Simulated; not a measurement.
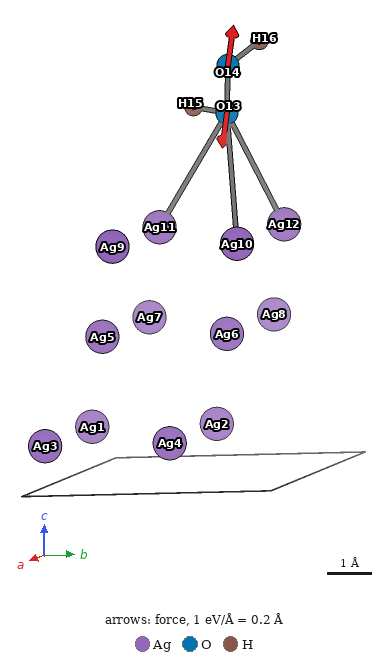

Starting geometry of a slab of composition Ag$_{6}$HO (cut from the Fm-3m phase) with the computed forces as red arrows. A ball-and-stick model of the cell of the calculation, outlined in the plane, without the vacuum (origin shifted), seen slightly off an axis.

Case: 1 H2O2 a cell, donor, over a hollow Ag-Ag-Ag site. The slab is the (1 1 1) face of Ag with H2O2 on it. 4 atoms are held fixed.

Computed with DFT PBE+D3(BJ), scalar-relativistic, plane waves, PAW. (plane-wave cutoff 420 eV; k-point mesh 4 × 4 × 1; occupations gaussian; smearing width 0.1 eV; no spin polarisation; dipole correction; atoms relaxed in a fixed cell; force threshold 0.04 eV/Å; at most 100 steps)

Is this structure relaxed? If not, where do the atoms go?

It isn't relaxed: the largest force vector, on O14, is 5.52 eV/Å. The final displacements have little in common with the starting forces (cosine between the two patterns 0.05). The atom that moves furthest is H15 (0.77 Å at 54° to the normal (−c side)). Largest moves by element: H 0.77 Å, O 0.59 Å, Ag 0.05 Å. The cell doesn't change. Some distances before and after: Ag10–O13 3.222 → 2.863 Å, Ag12–O13 3.222 → 2.992 Å, O13–O14 1.317 → 1.484 Å, Ag11–O13 3.222 → 3.384 Å. Among the angles between lasting bonds that change: O13–O14–H16 104.8° → 99.5°, O14–O13–H15 104.8° → 101.5°. Over 8 accepted moves (9 points after the start) the energy falls by 0.420 eV per cell of the calculation. Largest force component: 5.1 eV/Å at the start, 0.027 eV/Å at the end. The line search rejected the trial step at point 6 of the run, counted from 0. The forces were under the threshold at step 7 (counted from 0), but the run went on from there. Cost: 5.7 min on 4 threads of Arm Neoverse V1, on a shared host, peak memory 2.5 GiB.

Limits of the set-up: the periodic images lie only 5.8 Å apart, so the values are limited by the cell's size.
